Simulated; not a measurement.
# Single-point calculation, with input and output: GaN (part 2 of 2)

Continued. System: GaN (slab, 24 atoms in the cell). Method: DFT PBE, scalar-relativistic, plane waves, PAW, no spin polarisation; cutoff 420 eV, 7×7×1 k-mesh, Gaussian smearing of 0.1 eV. The structure derives from an entry of the Crystallography Open Database. It belongs to a series of runs on one base structure; here: the substrate alone at its places in the stack.

Geometry of the input (Å; fractional positions):
```
6.1520  0.0000  0.0000
-2.7846  5.4858  0.0000
0.0000  0.0000  28.0535
Ga -0.0060  1.0060  0.2765
Ga 0.4940  0.5060  0.2765
N  0.8213  0.1787  0.2674
N  0.3213  0.6787  0.2674
Ga 0.5115  0.9885  0.2960
Ga 0.0115  0.4885  0.2960
N  0.3238  0.1762  0.2988
N  0.8238  0.6762  0.2988
Ga 0.7582  0.7418  0.3677
Ga 0.2582  0.2418  0.3677
N  0.5710  0.9290  0.3660
N  0.0710  0.4290  0.3660
Ga 0.2604  0.7396  0.3982
Ga 0.7604  0.2396  0.3982
N  0.0721  0.9279  0.3988
N  0.5721  0.4279  0.3988
Ga 0.5113  0.4887  0.4664
Ga 0.0113  0.9887  0.4664
N  0.3239  0.6761  0.4655
N  0.8239  0.1761  0.4655
Ga 0.0089  0.4911  0.4982
Ga 0.5089  0.9911  0.4982
N  0.8252  0.6748  0.4957
N  0.3252  0.1748  0.4957
```

Output, continued:
```
  k-point 0: bands = ["-16.8263", "-16.5104", "-16.3203", "-16.2020", "-16.1825", "-15.9874", "-15.9188", "-15.8853", "-15.8603", "-15.7944", "-15.5637", "-15.4150", "-15.0246", "-14.9991", "-14.9672", "-14.9656", "-14.9640", "-14.9603", "-14.9476", "-14.8869", "-14.8802", "-14.8568", "-14.8335", "-14.8272", "-14.8225", "-14.8000", "-14.6147", "-14.6111", "-14.6111", "-14.5782", "-14.5780", "-14.5625", "-14.5567", "-14.5349", "-14.5118", "-14.4916", "-14.4892", "-14.4530", "-14.4328", "-14.4311", "-14.4294", "-14.4247", "-14.3902", "-14.3746", "-14.3533", "-14.3159", "-14.2494", "-14.1875", "-14.1321", "-14.0921", "-14.0809", "-14.0261", "-14.0199", "-14.0025", "-13.9635", "-13.9533", "-13.9281", "-13.9151", "-13.8985", "-13.8660", "-13.8221", "-13.8080", "-13.2583", "-13.1082", "-13.0501", "-12.8533", "-12.8362", "-12.8354", "-12.4572", "-12.2946", "-12.1481", "-12.1284", "-7.7857", "-7.5901", "-7.4057", "-7.3041", "-7.2737", "-7.1130", "-7.0468", "-6.9484", "-6.7425", "-5.4568", "-5.3221", "-4.4261", "-3.9809", "-3.7180", "-3.6599", "-3.4158", "-3.3899", "-3.2902", "-3.1325", "-3.0617", "-2.9329", "-2.8136", "-2.7523", "-2.7036", "-2.5412", "-2.4602", "-2.4306", "-2.0847", "-1.8147", "-1.4661", "-1.4623", "-1.3908", "-1.2551", "-0.9685", "-0.9666", "-0.9100", "-0.0424", "1.0950", "1.1889", "2.2064", "2.9187", "3.5411", "3.6201", "3.7293", "3.7982", "3.9892", "3.9974", "4.1512", "4.4066", "4.4416", "4.5191", "4.7669", "4.8217", "4.8373", "4.9396", "5.3630", "5.4732", "6.3110", "6.5498", "6.5684"]
  k-point 1: bands = ["-16.7877", "-16.4854", "-16.3306", "-16.2088", "-16.1669", "-15.9814", "-15.9255", "-15.8809", "-15.8689", "-15.7981", "-15.5530", "-15.4190", "-15.0336", "-15.0057", "-14.9713", "-14.9591", "-14.9589", "-14.9501", "-14.9492", "-14.8843", "-14.8763", "-14.8598", "-14.8367", "-14.8299", "-14.8295", "-14.7715", "-14.6213", "-14.6185", "-14.5982", "-14.5839", "-14.5765", "-14.5578", "-14.5493", "-14.5378", "-14.5033", "-14.4923", "-14.4860", "-14.4558", "-14.4425", "-14.4344", "-14.4269", "-14.4239", "-14.3947", "-14.3623", "-14.3581", "-14.3207", "-14.2382", "-14.1998", "-14.1429", "-14.0950", "-14.0867", "-14.0291", "-14.0137", "-14.0013", "-13.9726", "-13.9336", "-13.9332", "-13.9203", "-13.8953", "-13.8624", "-13.8265", "-13.8127", "-13.2739", "-13.2296", "-13.1275", "-12.8757", "-12.8679", "-12.8204", "-12.4671", "-12.3082", "-12.1508", "-12.1503", "-7.6531", "-7.4569", "-7.2992", "-7.2579", "-7.1060", "-7.0317", "-6.9144", "-6.8204", "-6.4906", "-5.3890", "-5.3024", "-4.3893", "-4.3031", "-3.9518", "-3.8876", "-3.4251", "-3.3806", "-3.3391", "-3.3012", "-3.2273", "-2.9507", "-2.8401", "-2.7566", "-2.6716", "-2.6043", "-2.5464", "-2.4180", "-2.0721", "-2.0116", "-1.7518", "-1.4494", "-1.4489", "-1.3703", "-1.1810", "-0.9769", "-0.9178", "0.2581", "1.0670", "1.3349", "2.2229", "3.0087", "3.6011", "3.7531", "3.7709", "3.9150", "4.1411", "4.1533", "4.3789", "4.4103", "4.6015", "4.6458", "4.8940", "4.9536", "5.0606", "5.1003", "5.4715", "5.6204", "6.3981", "6.4166", "6.4721"]
  k-point 2: bands = ["-16.6849", "-16.4208", "-16.3665", "-16.2315", "-16.1243", "-15.9648", "-15.9502", "-15.8905", "-15.8684", "-15.8095", "-15.5244", "-15.4319", "-15.0431", "-15.0186", "-14.9810", "-14.9777", "-14.9419", "-14.9312", "-14.9241", "-14.8847", "-14.8690", "-14.8686", "-14.8556", "-14.8372", "-14.8045", "-14.7190", "-14.6505", "-14.6140", "-14.5999", "-14.5752", "-14.5729", "-14.5492", "-14.5479", "-14.5146", "-14.4957", "-14.4890", "-14.4746", "-14.4644", "-14.4590", "-14.4405", "-14.4286", "-14.4146", "-14.4015", "-14.3713", "-14.3506", "-14.3196", "-14.2342", "-14.2079", "-14.1765", "-14.1056", "-14.0968", "-14.0430", "-14.0014", "-13.9943", "-13.9796", "-13.9464", "-13.9353", "-13.8864", "-13.8855", "-13.8411", "-13.8389", "-13.8246", "-13.6156", "-13.2862", "-13.1469", "-12.9522", "-12.9280", "-12.8356", "-12.4869", "-12.3519", "-12.1993", "-12.1596", "-7.2992", "-7.1840", "-7.0616", "-6.8908", "-6.8853", "-6.7450", "-6.6319", "-6.4478", "-5.8124", "-5.5377", "-5.0553", "-4.7593", "-4.4494", "-4.3356", "-4.0336", "-3.9380", "-3.8568", "-3.6658", "-3.6080", "-3.3618", "-3.2738", "-2.9260", "-2.7175", "-2.7143", "-2.5636", "-2.4910", "-2.4836", "-2.4161", "-2.3599", "-1.9773", "-1.7778", "-1.5472", "-1.4066", "-1.3105", "-1.0001", "-0.9509", "0.6227", "1.0028", "1.6877", "2.2650", "3.2106", "3.5547", "3.9802", "4.0966", "4.2751", "4.4621", "4.5255", "4.6087", "4.8292", "4.9489", "4.9615", "5.2542", "5.4287", "5.4456", "5.5681", "5.7859", "6.0119", "6.0150", "6.2733", "6.3969"]
  k-point 15: bands = ["-16.5913", "-16.3743", "-16.3507", "-16.2486", "-16.0990", "-16.0452", "-15.9461", "-15.8951", "-15.8781", "-15.8149", "-15.4807", "-15.4566", "-15.0255", "-15.0016", "-14.9721", "-14.9546", "-14.9532", "-14.9460", "-14.9412", "-14.8903", "-14.8862", "-14.8523", "-14.8283", "-14.8209", "-14.8084", "-14.7980", "-14.6312", "-14.6069", "-14.5883", "-14.5883", "-14.5737", "-14.5378", "-14.5301", "-14.5183", "-14.5141", "-14.4808", "-14.4546", "-14.4512", "-14.4386", "-14.4278", "-14.4039", "-14.4009", "-14.3934", "-14.3694", "-14.3491", "-14.3272", "-14.2563", "-14.1581", "-14.1390", "-14.0972", "-14.0744", "-14.0217", "-14.0029", "-14.0004", "-13.9690", "-13.9337", "-13.9267", "-13.9213", "-13.8956", "-13.8472", "-13.8225", "-13.8102", "-13.7088", "-13.4484", "-13.2743", "-13.2380", "-12.8931", "-12.6736", "-12.5499", "-12.5484", "-12.2686", "-12.1485", "-7.1555", "-7.0436", "-6.9187", "-6.8026", "-6.6052", "-6.5353", "-5.9909", "-5.7839", "-5.6252", "-5.4764", "-5.1998", "-5.0299", "-4.8559", "-4.5436", "-4.4224", "-4.2892", "-3.8217", "-3.6769", "-3.3924", "-3.2513", "-3.2106", "-3.1544", "-3.1220", "-2.8496", "-2.5882", "-2.4600", "-2.4183", "-2.4120", "-2.3382", "-2.2569", "-1.6317", "-1.5182", "-1.3335", "-1.3051", "-1.2125", "-1.0944", "0.6632", "1.2158", "1.9624", "2.3367", "3.2113", "3.5829", "3.6858", "3.8738", "4.1517", "4.3282", "4.4498", "4.5559", "4.5989", "4.9536", "5.1388", "5.2879", "5.3359", "5.4591", "5.6627", "5.7517", "5.7870", "6.0425", "6.1781", "6.2438"]
```

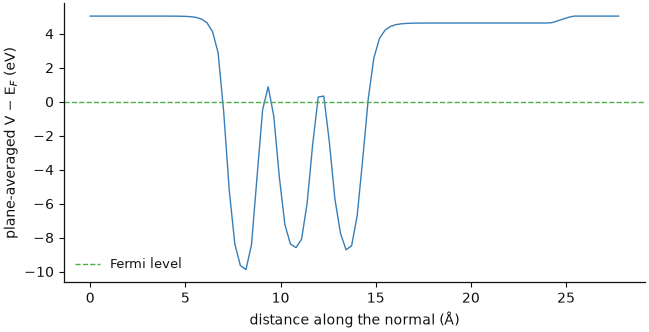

Figure 1. Plane average of the electrostatic potential energy of an electron across the cell, from the Fermi level. The vacuum level lies 4.63 eV above the Fermi level on the upper side and 5.04 eV on the lower.

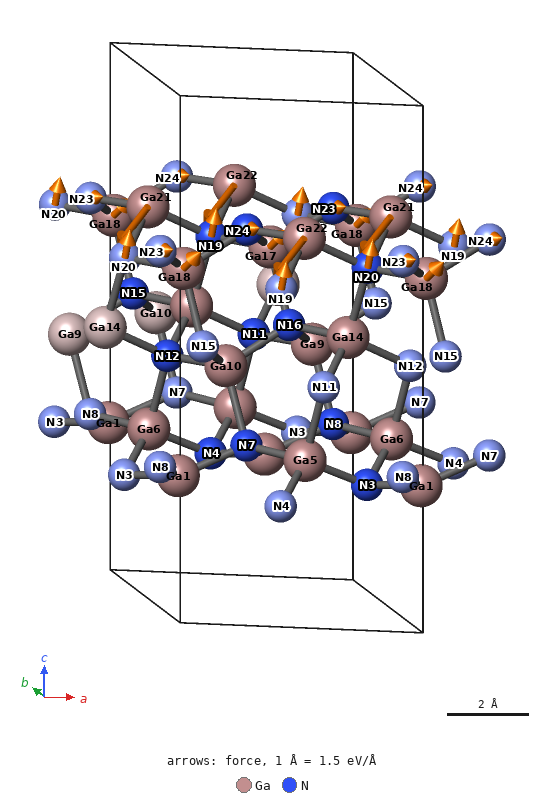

Figure 2. Forces on the atoms as orange arrows (ball-and-stick view of the cell of the calculation, with the vacuum cut short, seen slightly off an axis; neighbours outside the cell are drawn fainter; atoms are numbered from 1 in the order of the input); the smallest are left out. The largest act on Ga21, Ga22 (2.34 eV/Å); Ga17, Ga18 (1.19 eV/Å); N19, N20 (1.15 eV/Å). The geometry is not a stationary point of this energy.

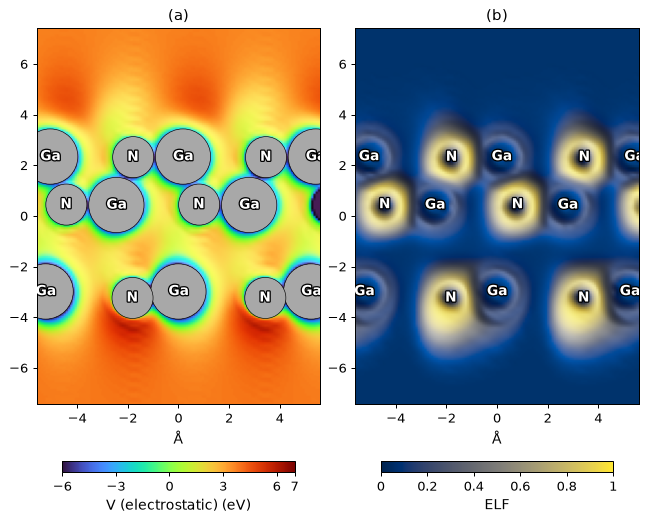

Figure 3. (a) electrostatic potential energy of an electron; (b) electron localisation function on the (110) plane of the calculation cell, a cut from vacuum to vacuum. Grey discs, where drawn, cover atomic cores. Ga–N (1.83 Å): the ELF is about 0.55 at the midpoint. Ga–N (1.97 Å): the ELF is about 0.45 at the midpoint. Ga–N (2.00 Å): the ELF is about 0.45 at the midpoint. The strong features right at Ga lie inside the PAW spheres (semicore, d or f shells) and say nothing about bonding. The plotted fields are those of the smooth pseudo-waves, so they aren't physical inside the PAW spheres.

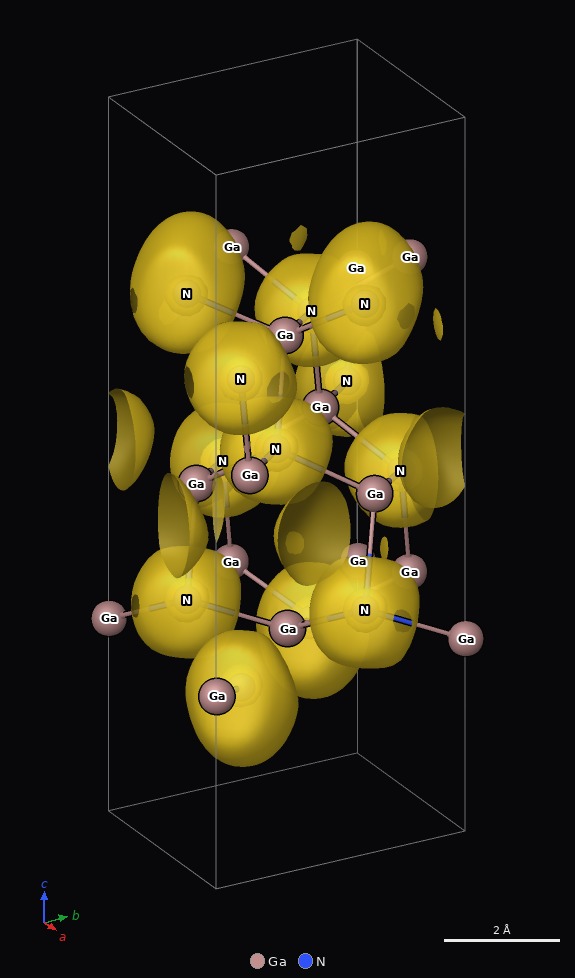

Figure 4. Isosurface of the electron localisation function at 0.6 (yellow), seen slightly off an axis. Only the valence region is drawn (cores and ρ < 0.01 e/Å³ removed). Sticks mark near contacts. Values along some short contacts: Ga–N (1.83 Å): the ELF is about 0.55 at the midpoint. Ga–N (1.90 Å): the ELF is about 0.50 at the midpoint.

Summary:

| quantity | value |
| --- | --- |
| outcome | converged |
| electrons treated | 216 |
| free energy | −50007.7562 eV |
| vacuum level above the Fermi level, top face | 4.63 eV |
| vacuum level above the Fermi level, bottom face | 5.04 eV |
| Fermi energy | −0.467 eV |
| gap on the k-point mesh | 0.87 eV |
| vacuum level above the Fermi level (upper face) | 4.63 eV |
| largest force (length of the vector) | 2.337 eV/Å |
| hardware | 8 threads of Arm Neoverse V1, 24 GiB of memory available, shared host |
| wall time | 52 s (CPU time 6.7 min) |
| peak memory | 4.9 GiB |

Warnings of the run: the exchange-correlation potential is rough where the density is thin.
